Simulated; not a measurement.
System: GaN, space group P6_3mc, 4 atoms in the cell.

```xyz
4
Lattice="3.2184 0.0000 0.0000 -1.6092 2.7872 0.0000 0.0000 0.0000 5.2430" Properties=species:S:1:pos:R:3 pbc="T T T"
Ga    0.0000    1.8582   -0.0046
Ga    1.6092    0.9291    2.6170
N     0.0000    1.8582    1.9707
N     1.6092    0.9291    4.5922
```

Method: DFT r2SCAN, scalar-relativistic, plane waves, PAW, no spin polarisation, 12×12×6 k mesh, 500 eV cutoff.

What does the calculation give for the electronic structure? The path is Γ–M–K–Γ–A–L–H–A|L–M|H–K.

A semiconductor. The gap along this path is 2.12 eV and direct: both edges lie at Γ. Two bands meet at the valence-band top at Γ: it is doubly degenerate (spin aside). The next level lies only 0.03 eV lower. The top valence band spans 2.7 eV and the lowest conduction band 4.9 eV. The direct gaps are 6.67 eV at L, 2.12 eV at Γ and 8.27 eV at H.

The cell is at −6 GPa in this functional.

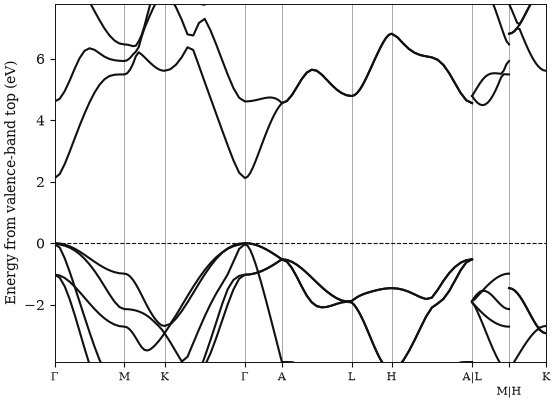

Band structure. Energies are counted from the top of the valence band.

Run time: the r2SCAN single point behind this (4 atoms in its input) needed 86 s of wall time on one thread of Intel Xeon Platinum 8375C (Ice Lake), with a peak memory of 0.56 GiB. The host was shared, and the program was a development build.
